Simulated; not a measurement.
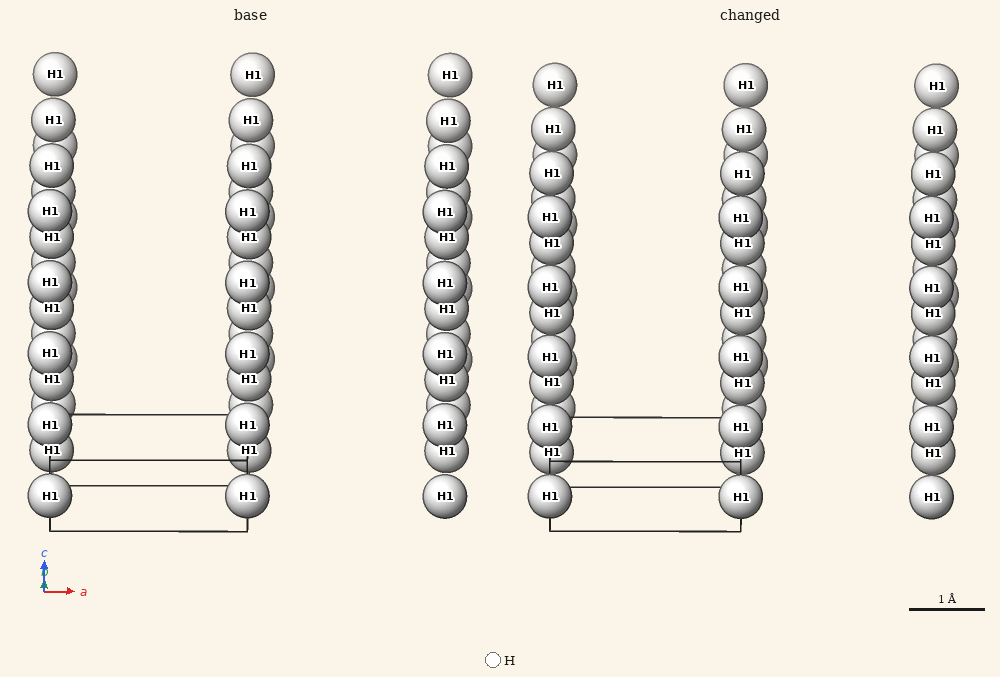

Left: a symmetric starting cell of H. Right: the same structure after one change, at the same scale. Style: ball-and-stick. Shown: the cell of the calculation, repeated 2 × 3 × 5 with one cell outlined, from a free direction.

The calculation used DFT PBE, scalar-relativistic, plane waves, PAW. (plane-wave cutoff 420 eV; k-point mesh 14 × 14 × 34; occupations gaussian; smearing width 0.05 eV; no spin polarisation)

### Which change leads from the left to the right?

The cell is strained by −1.9 % along c and −3.4 % across it (volume −8.4 %), the atoms keeping their fractional coordinates. No relaxation follows. The starting cell wasn't computed here and needn't be at equilibrium, so pressure and forces aren't due to the change alone.

### How do the computed properties respond?

The space group stays P4/mmm (No. 123). The pressure is 4.6 GPa (not all of it need come from the change, since the unchanged cell can be under pressure at this level too). The principal stresses (compression positive) are 8.7 GPa along c and 2.5 GPa across it. All forces vanish by symmetry.

Timing: the PBE single point behind this needed 2.5 s of wall time on one thread (processor not recorded). The program was a development build.
